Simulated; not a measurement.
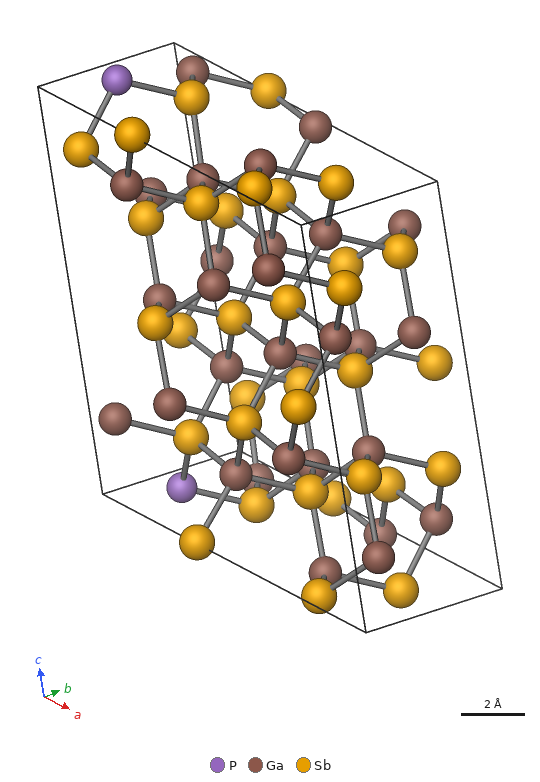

*The structure as given in the input (ball-and-stick view of the cell of the calculation, seen slightly off an axis). An atom can appear more than once, as a periodic image.*

Near neighbours in the periodic cell (some may lie outside the picture): P has 4 Sb at 2.62 to 2.66 Å; Ga has 4 Sb at 2.62 to 2.70 Å; Sb has 3 Ga at 2.66 to 2.70 Å and 1 P at 2.62 to 2.66 Å; Sb has 4 Ga at 2.62 to 2.69 Å.

## Single-point calculation, with input and output: Ga23Sb24P (charge +1) (part 1 of 2)

System: Ga23Sb24P (defect cell, 48 atoms in the cell, total charge +1).
Method: DFT PBE, scalar-relativistic, plane waves, PAW, spin-polarised.

The structure derives from a Materials Project entry.

Log
```
Engine: dft, aarch64-unknown-linux-gnu
Pseudopotentials: kind: paw
Pseudopotential: P, paw, valence charge 5, recommended cutoff 420 eV (normal), P.paw
Pseudopotential: Ga, paw, valence charge 13, recommended cutoff 420 eV (normal), Ga.paw
Pseudopotential: Sb, paw, valence charge 15, recommended cutoff 420 eV (normal), Sb.paw
Functional definition: PBE
  parameter kappa = 0.804
  parameter beta = 0.06672455060314922
  exchange = pbe_x(kappa = kappa, mu = beta*pi^2/3)
  correlation = pbe_c(beta = beta)
Crystal: 48 atoms, lattice volume = 1383.738 Å³
Basis set: ecut = 420 eV, 27057 PW (Γ), exchange–correlation on 144×144×200 points (8 copies of the dense FFT grid, shifted against one another)
Bands: 399, of which v1, the nominal top of the filled ones, is band 332 counted from 1 (331 counted from 0)
Symmetry: 1 space group operations
Space group: P1 (ITA 1), of the structure as read, at distance tolerance 1.1e-4 Å
Magnetic group: BNS 1.1 (UNI 1), of the structure as read, at distance tolerance 1.1e-4 Å
k-points: 1
Non-local potential: P, projectors of the file, l = 0: 2, l = 1: 2, l = 2: 2
Non-local potential: Ga, projectors of the file, l = 0: 2, l = 1: 2, l = 2: 3, l = 3: 1
Non-local potential: Sb, projectors of the file, l = 0: 2, l = 1: 2, l = 2: 2, l = 3: 2
PAW form: soft (Blöchl's): semilocal exchange-correlation on the pseudo side does not see the compensation charge
PAW one-centre angular grid: P, 110 points (default); XC on 64 Gauss nodes
PAW one-centre angular grid: Ga, 590 points (default); XC on 64 Gauss nodes
PAW one-centre angular grid: Sb, 590 points (default); XC on 64 Gauss nodes
Initial density: superposition of atomic densities (chi_scale 0.1, normalization cell)
Starting moments: Σ|m| = 1 μB on 5 of 48 sites
Initial wavefunctions: pseudopotential atomic-orbital guess
Functional: x = pbe(κ = 0.804, μ = 0.2195149727645171), c = pbe(β = 0.06672455060314922)
iter 1 solved again at ethr=1.49e-3 eV; its pass at ethr=3.10e-3 eV (dr2=9.87e0 eV) is discarded
SCF iter   1: F=—  HF=-243406.964884 eV  |F-HF|=—  |Δ(HF+E_count)|=         —  Δρ=1.38e-2 (↑1.37e-2 ↓1.38e-2)  dr2=9.78e0  dr2_m=1.27e-1  M=0.116 μB ∫|m|=0.188 μB  β_m=0.30  ethr=1.49e-3  ⟨swp⟩=2.0  Hψ=3931  notcnv=0
preconditioner: auto → Kerker (q_TF=auto, 2.413 Å⁻¹)  [metal: Δε(μ)=0.010 eV  Ē_g=13.372 eV  σ=0.050 eV  W_gap=0.11  n_scr=316 (ndim 8)  ℏωp=20.5 eV  f_vac=0.021  D(μ)=22.77/eV (n_scr^D=112)]
spin=Collinear: Kerker preconditioning applied to the charge; magnetization (m = ρ↑ − ρ↓) channel mixes plain (no charge-response kernel on spin).
SCF iter   2: F=—  HF=-243406.494011 eV  |F-HF|=—  |Δ(HF+E_count)|=   4.71e-1  Δρ=1.09e-2 (↑1.08e-2 ↓1.09e-2)  dr2=6.67e0  dr2_m=6.35e-2  M=0.104 μB ∫|m|=0.161 μB  β_m=0.30  ethr=1.47e-3  ⟨swp⟩=1.5  Hψ=800  notcnv=0
SCF iter   3: F=—  HF=-243405.538107 eV  |F-HF|=—  |Δ(HF+E_count)|=   9.56e-1  Δρ=2.92e-3 (↑2.82e-3 ↓2.92e-3)  dr2=6.04e-1  dr2_m=3.16e-2  M=0.133 μB ∫|m|=0.158 μB  β_m=0.30  ethr=1.01e-3  ⟨swp⟩=3.5  Hψ=1644  notcnv=0
SCF iter   4: F=—  HF=-243405.522853 eV  |F-HF|=—  |Δ(HF+E_count)|=   1.53e-2  Δρ=2.09e-3 (↑2.06e-3 ↓2.09e-3)  dr2=3.23e-1  dr2_m=1.58e-2  M=0.109 μB ∫|m|=0.133 μB  β_m=0.30  ethr=9.11e-5  ⟨swp⟩=4.0  Hψ=1360  notcnv=0
SCF iter   5: F=—  HF=-243405.591080 eV  |F-HF|=—  |Δ(HF+E_count)|=   6.82e-2  Δρ=1.23e-3 (↑1.23e-3 ↓1.14e-3)  dr2=5.98e-2  dr2_m=7.94e-3  M=0.093 μB ∫|m|=0.114 μB  β_m=0.30  ethr=4.87e-5  ⟨swp⟩=2.0  Hψ=1126  notcnv=0
SCF iter   6: F=—  HF=-243405.615278 eV  |F-HF|=—  |Δ(HF+E_count)|=   2.42e-2  Δρ=8.54e-4 (↑8.54e-4 ↓8.02e-4)  dr2=1.79e-2  dr2_m=3.99e-3  M=0.082 μB ∫|m|=0.101 μB  β_m=0.30  ethr=9.02e-6  ⟨swp⟩=2.0  Hψ=1336  notcnv=0
SCF iter   7: F=—  HF=-243405.630138 eV  |F-HF|=—  |Δ(HF+E_count)|=   1.49e-2  Δρ=4.91e-4 (↑3.99e-4 ↓4.91e-4)  dr2=4.77e-3  dr2_m=2.01e-3  M=0.076 μB ∫|m|=0.091 μB  β_m=0.30  ethr=2.70e-6  ⟨swp⟩=2.0  Hψ=1544  notcnv=0
Mixer restart at iter 7: flushing history
spin-set hold released at iteration 7 (site moments contracting): the magnetisation degrees of freedom join the quasi-Newton model from the next iteration; the mixer history was flushed
SCF iter   8: F=—  HF=-243405.630849 eV  |F-HF|=—  |Δ(HF+E_count)|=   7.11e-4  Δρ=3.47e-4 (↑2.94e-4 ↓3.47e-4)  dr2=3.87e-3  dr2_m=1.02e-3  M=0.069 μB ∫|m|=0.082 μB  β_m=0.60  ethr=7.19e-7  ⟨swp⟩=2.0  Hψ=860  notcnv=0  defer=1
SCF iter   9: F=—  HF=-243405.632905 eV  |F-HF|=—  |Δ(HF+E_count)|=   2.06e-3  Δρ=8.25e-5 (↑8.25e-5 ↓7.69e-5)  dr2=1.82e-3  dr2_m=1.72e-5  M=0.047 μB ∫|m|=0.055 μB  β_m=0.59  ethr=5.84e-7  ⟨swp⟩=2.0  Hψ=1401  notcnv=0  defer=1
SCF iter  10: F=—  HF=-243405.633223 eV  |F-HF|=—  |Δ(HF+E_count)|=   3.17e-4  Δρ=4.83e-5 (↑4.56e-5 ↓4.83e-5)  dr2=1.07e-3  dr2_m=7.65e-6  M=0.036 μB ∫|m|=0.041 μB  β_m=0.80  ethr=2.74e-7  ⟨swp⟩=2.0  Hψ=1156  notcnv=0  defer=1
SCF iter  11: F=—  HF=-243405.633343 eV  |F-HF|=—  |Δ(HF+E_count)|=   1.21e-4  Δρ=2.08e-5 (↑1.91e-5 ↓2.08e-5)  dr2=2.20e-4  dr2_m=1.04e-6  M=0.015 μB ∫|m|=0.019 μB  β_m=0.84  ethr=1.61e-7  ⟨swp⟩=2.0  Hψ=933  notcnv=0  defer=1
SCF iter  12: F=—  HF=-243405.633310 eV  |F-HF|=—  |Δ(HF+E_count)|=   3.28e-5  Δρ=1.26e-5 (↑1.19e-5 ↓1.26e-5)  dr2=3.77e-5  dr2_m=2.23e-7  M=0.006 μB ∫|m|=0.007 μB  β_m=0.92  ethr=3.32e-8  ⟨swp⟩=2.5  Hψ=861  notcnv=0  defer=1
SCF iter  13: F=—  HF=-243405.633701 eV  |F-HF|=—  |Δ(HF+E_count)|=   3.90e-4  Δρ=9.26e-6 (↑9.26e-6 ↓9.22e-6)  dr2=6.28e-6  dr2_m=1.08e-8  M=0.002 μB ∫|m|=0.003 μB  β_m=0.73  ethr=5.69e-9  ⟨swp⟩=2.0  Hψ=1162  notcnv=0  defer=1
SCF iter  14: F=—  HF=-243405.633698 eV  |F-HF|=—  |Δ(HF+E_count)|=   2.52e-6  Δρ=3.97e-6 (↑3.97e-6 ↓3.86e-6)  dr2=1.90e-6  dr2_m=2.57e-8  M=0.002 μB ∫|m|=0.002 μB  β_m=0.86  ethr=9.48e-10  ⟨swp⟩=2.0  Hψ=1163  notcnv=0  defer=1
SCF iter  15: F=—  HF=-243405.633699 eV  |F-HF|=—  |Δ(HF+E_count)|=   8.61e-7  Δρ=1.22e-6 (↑1.22e-6 ↓1.18e-6)  dr2=2.87e-7  dr2_m=1.57e-9  M=0.001 μB ∫|m|=0.001 μB  β_m=0.93  ethr=2.87e-10  ⟨swp⟩=2.0  Hψ=1161  notcnv=0  defer=1
SCF iter  16: F=-243405.633699 eV  HF=-243405.633699 eV  |F-HF|=3.13e-8  |Δ(HF+E_count)|=   7.98e-8  Δρ=4.76e-7 (↑4.76e-7 ↓4.45e-7)  dr2=6.44e-8  dr2_m=1.45e-10  M=0.000 μB ∫|m|=0.000 μB  ethr=1.51e-11  ⟨swp⟩=14.5  Hψ=3969  notcnv=0
SCF 1 converged in 16 iterations: F = -243405.633699 eV  dr2 = 6.44e-8
  greatest PAW one-centre occupation: 0.996 electrons in one spin orbital (limit 2), on the Sb atom at site 38 (counted from 0), in its partial waves of l = 2
```

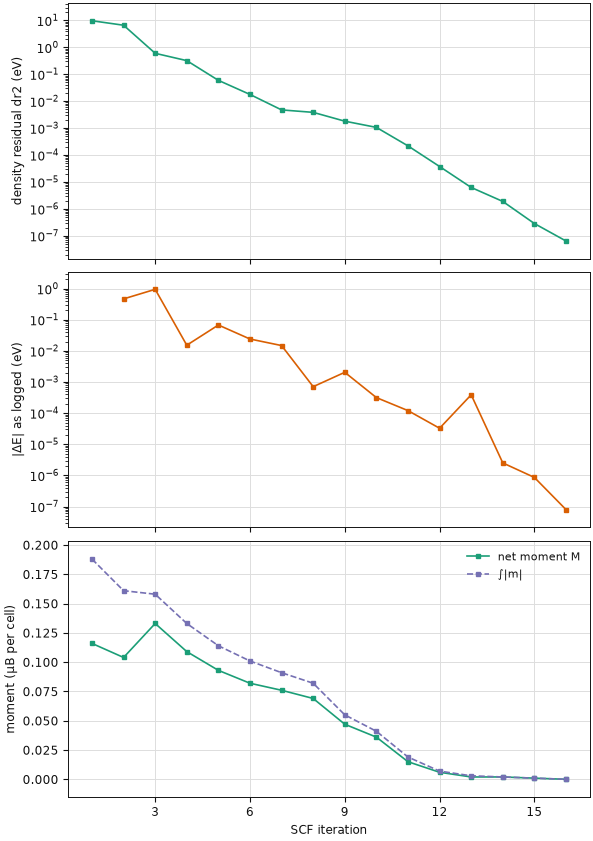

*Convergence of the self-consistent field: density residual dr2, size of the energy change and magnetic moment against the SCF iteration.*

The residual falls at every step. The net moment goes from 0.1 to 0.0 μB per cell, and ∫|m| falls to zero.

```
WARN: the starting moments were not kept: the SCF closed with an absolute magnetisation of 4.5e-4 μB, where they sum to 1 μB in size (5 sites). That is at most 0.1 of that sum. Measured as dr2_m measures the in/out step, that magnetisation stands 1.3e-9 eV from none, at or under the dr2_threshold of 1.0e-7 eV: it is no larger than a step whose dr2_m would equal this threshold. The system may hold no moment; this SCF shows only that its start led to no more than that. To try another start: raise the starting moments (crystal.atoms[].spin, magnetization.per_species, magnetization.initial_magnetization, or on a non-collinear deck that types none of these the spinor_matrix: blocks that start its atoms; where the total moment is fixed, keep their sum and leave initial_magnetization as it is; typed ones take the place of any that the run laid by itself, positive ones on a crystal's lanthanoids without a Hubbard term where scf.initial_density.shell_occupations: [] is typed) or, if the notice of its spin-set hold's release reads "site moments contracting" or "site moments show no strong build", lengthen the hold (scf.mixing.spin_hold: { on: { confirm: 4 } }). Each may lead to a state that holds a moment. A second SCF, from the converged charge density, with the starting moments and any scf.initial_density.shell_occupations laid on it anew, would have followed, and was not run: the deck does not ask for one (magnetization.retry_lost_moments is false, the default). To let it run, set magnetization.retry_lost_moments: true and run the deck again, where that key's refused combinations let it; where memory then withholds it, that run's warning says so.
SCF converged after 16 iterations
Magnetization: 0.0004 μB (331.5002 up, 331.4998 down)
Absolute magnetization: 0.0005 μB (∫|ρ↑−ρ↓|, with the PAW one-centre terms)
Spin contamination: 0.0000 ħ² per cell (⟨S²⟩ above its minimum at these occupations)
Per-site moments (μB) at R_I (Å): [(3.095474794798568e-6, 1.0788438104303444), (1.0732207117728928e-6, 1.0847466820827358), (1.3831716365654931e-6, 1.084729534291038), (1.8384667573793798e-6, 1.095485540407276), (1.146153019832245e-6, 1.0865483377307752), (9.166754217031694e-7, 1.080555536434486), (1.5500118674381578e-6, 1.081886223386284), (1.5467594254578654e-6, 1.082297968842362), (1.1291567004672824e-6, 1.0865577124651893), (8.898645841212622e-7, 1.0801057695520953), (1.8130217114378094e-6, 1.0945466923780574), (1.355909477531346e-6, 1.0845616350715972), (2.3836302095200627e-6, 1.0960210224113884), (2.0757533393410175e-6, 1.0832867394506838), (2.1738196762590244e-6, 1.0836868737099608), (1.6452580321582035e-6, 1.0836716324733051), (1.979157197928333e-6, 1.0832457428917772), (1.914251400139291e-6, 1.0856219984639401), (1.7125296183403467e-6, 1.083658408553118), (1.7253975278646864e-6, 1.0837149428837471), (1.9912456498817083e-6, 1.0833800768905981), (1.92502593569904e-6, 1.0851767797021767), (1.6560118197610747e-6, 1.083840338332508), (2.180747401594063e-6, 1.0843343965159442), (5.870272122283324e-6, 1.0960210224113884), (7.030595771117079e-6, 1.0832867394506838), (7.766091413416972e-6, 1.0836868737099608), (7.945360659164334e-6, 1.0836716324733051), (6.2353254982629345e-6, 1.0832457428917772), (7.286565850430109e-6, 1.0856219984639401), (7.504859681395948e-6, 1.083658408553118), (7.526081539698821e-6, 1.0837149428837471), (6.2479863550331155e-6, 1.0833800768905981), (7.294880290079524e-6, 1.0851767797021767), (7.91724206212839e-6, 1.083840338332508), (7.805652928699711e-6, 1.0843343965159442), (7.738321439271457e-6, 1.0847466820827358), (7.532181438931051e-6, 1.0788438104303444), (3.277949073220058e-6, 1.0891019894815874), (6.466809268083673e-6, 1.084729534291038), (6.883731195784096e-6, 1.080555536434486), (6.330318622549747e-6, 1.0865483377307752), (4.899710047937163e-6, 1.082297968842362), (4.8737409496266915e-6, 1.081886223386284), (6.854748227250421e-6, 1.0801057695520953), (6.349088520567495e-6, 1.0865577124651893), (6.435531057028793e-6, 1.0845616350715972), (3.4501585731478182e-6, 1.0908539384320122)]
Free energy (F): -243405.633699 eV
Harris-Foulkes:  -243405.633699 eV  (|F-HF|=3.13e-8)
Internal energy: -243405.588881 eV  (E = F + TS)
E sigma→0 (E₀):  -243405.611290 eV
Entropy (-TS):   -0.044818 eV (-0.934 meV/atom)
Fermi energy:    7.647025 eV
--- Per-component energies (eV) ---
  E_band       = -6276.583553
  E_kinetic    = 7691.510569
  E_local      = -92757.691528  (includes V_loc(G=0)·N_el)
  E_nonlocal   = 18496.651411
  E_hartree    = 42664.950157
  E_xc         = -4958.489287
  E_vxc        = -3684.977175  (∫ρ·V_xc dr)
  E_paw        = -156129.885745  (= ΣΔE_a)
  E_vpaw       = -21352.000225  (= ΣTr[D̂ρ^β])
  E_aug_tail   = -0.002599  (compensation charges beyond the density's cutoff)
  E_ewald      = -58412.631860
  E_smearing   = -0.044818  (= −TS)
  E_closure    = -0.000000  (closes the sum)
  E_deformation_potential = 12.935932  (in the stress; not in F)
  Σ components = -243405.633699   (vs F -243405.633699, Δ=0.00e0)
--- Forces (eV/Å), atoms counted from 1 ---
  atom   1  P     -0.07316365     0.02065591     0.10983930
  atom   2  Ga    -0.04959480     0.02800820     0.03603190
  atom   3  Ga    -0.04276643     0.03771641     0.04219572
  atom   4  Ga    -0.04556533     0.02270617     0.04553064
  atom   5  Ga    -0.02460311     0.02622434     0.03510677
  atom   6  Ga    -0.03750882     0.00968858     0.04279967
  atom   7  Ga    -0.03311850     0.03116366     0.04837311
  atom   8  Ga    -0.05147100     0.01357515     0.04882002
  atom   9  Ga    -0.03163208     0.01170808     0.03370394
  atom  10  Ga    -0.02451222     0.02087389     0.04057585
  atom  11  Ga    -0.04149944     0.03549495     0.04734926
  atom  12  Ga    -0.05135815     0.01860393     0.04579025
  atom  13  Ga     0.04302214    -0.02507993     0.05599308
  atom  14  Ga     0.05511541    -0.02960841     0.12782757
  atom  15  Ga     0.01898416    -0.03305769     0.10502494
  atom  16  Ga     0.05284511    -0.01667772     0.07505259
  atom  17  Ga     0.04322439    -0.01884735     0.07184958
  atom  18  Ga     0.05171901    -0.04510900     0.10202308
  atom  19  Ga     0.05076801    -0.02693956     0.09556216
  atom  20  Ga     0.04697122    -0.02829390     0.09067695
  atom  21  Ga     0.03916030    -0.03495476     0.07433439
  atom  22  Ga     0.06230919    -0.02378010     0.10911124
  atom  23  Ga     0.03787551    -0.04257323     0.07093380
  atom  24  Ga     0.04667298    -0.00293254     0.07873015
  atom  25  Sb    -0.03868083     0.03766721    -0.06892430
  atom  26  Sb    -0.02462828     0.01191791    -0.05283235
  atom  27  Sb    -0.01410489     0.01032747    -0.07712855
  atom  28  Sb    -0.04572108     0.03025620    -0.08192972
  atom  29  Sb    -0.03369725     0.02385428    -0.09332294
  atom  30  Sb    -0.04743287     0.01327541    -0.07763723
  atom  31  Sb    -0.04706432     0.02112771    -0.08733455
  atom  32  Sb    -0.04195196     0.02582400    -0.09446312
  atom  33  Sb    -0.05158979     0.01318878    -0.08994907
  atom  34  Sb    -0.01583209     0.03201726    -0.06974488
  atom  35  Sb    -0.05988276     0.03646297    -0.08904891
  atom  36  Sb    -0.02869192     0.02092120    -0.08300548
  atom  37  Sb     0.03746936    -0.02368704    -0.04927927
  atom  38  Sb     0.04055400    -0.02348959    -0.06583845
  atom  39  Sb     0.05810215     0.00669768    -0.07543410
  atom  40  Sb     0.03293131    -0.02333425    -0.05042066
  atom  41  Sb     0.02917887    -0.01702937    -0.05399569
  atom  42  Sb     0.03758950    -0.03718406    -0.05534125
  atom  43  Sb     0.01609153    -0.02943985    -0.05078466
  atom  44  Sb     0.02817180     0.00159485    -0.05064034
  atom  45  Sb     0.02907533    -0.01063881    -0.06254401
  atom  46  Sb     0.05268703    -0.02889799    -0.06457277
  atom  47  Sb     0.02848693    -0.00664739    -0.04429641
  atom  48  Sb     0.01694775    -0.03329326    -0.04480324
  max |Σ_I F_I| component: 1.19e-4 eV/Å
--- Band table (eV) ---
```

Timing: the run behind this (48 atoms in its input) took 86 s (wall time) on 8 threads of Arm Neoverse V2, with a peak memory of 3.1 GiB. Launch command: `dft run input.yaml --threads 8 --pin off --max-ram 16384MiB --backend cpu --events-out ev --progress --plain --runs-dir out`. The host was shared, and the program was a development build.
